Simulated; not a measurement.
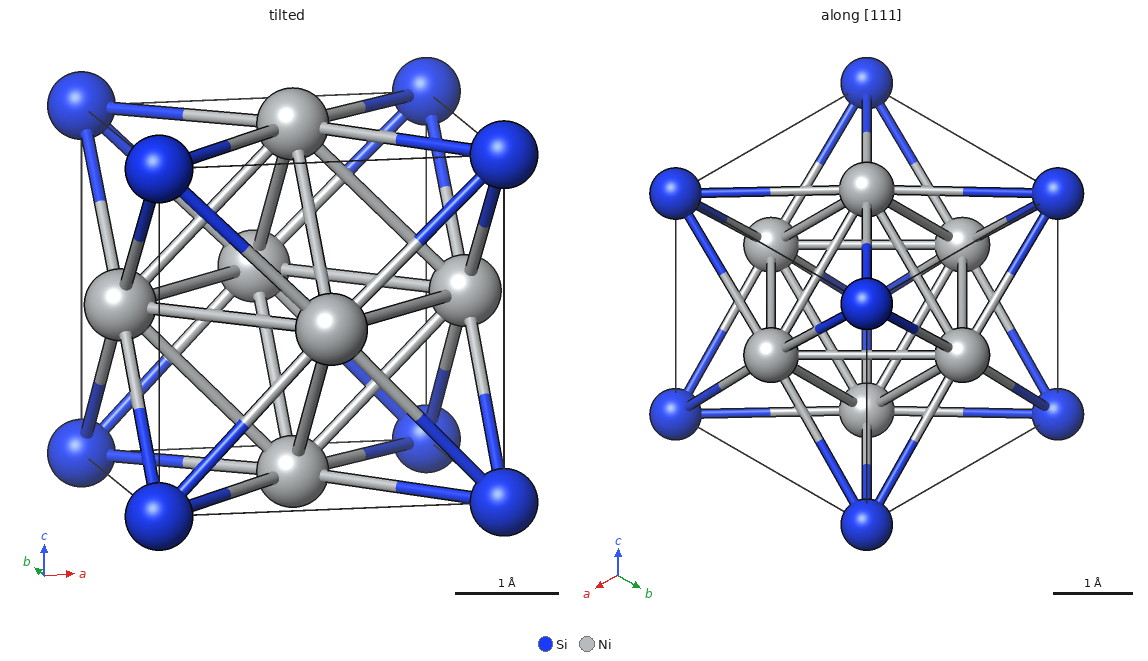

Drawn in the ball-and-stick manner and seen slightly off an axis and along [111]. The conventional unit cell is outlined; an atom on or near a face, edge or corner is repeated at each equivalent position.

What can be read from this drawing?

- Composition: SiNi3.
- It belongs to space group P4mm (No. 99) and has a primitive tetragonal lattice.
- One cell contains 1 Si, 3 Ni, 4 atoms in all.
- Each Si has twelve Ni in a cuboctahedral arrangement at about 2.4 to 2.5 Å. Ni is linked to eight Ni and four Si in a cuboctahedral arrangement (about 2.4 Å to Ni, 2.4 to 2.5 Å to Si).
- The bonds build a three-dimensional framework.

The model was built from a structure as deposited in the Crystallography Open Database. The cell was then strained or its atoms displaced on purpose. It was run through an electronic-structure code as a DFT input.

The PBEsol single point behind this (4 atoms in its input) took 32 s of wall time on one thread of Intel Xeon Platinum 8259CL (Skylake/Cascade Lake), with a peak memory of 0.62 GiB. The host was shared, so the time is rough. The program was a development build.
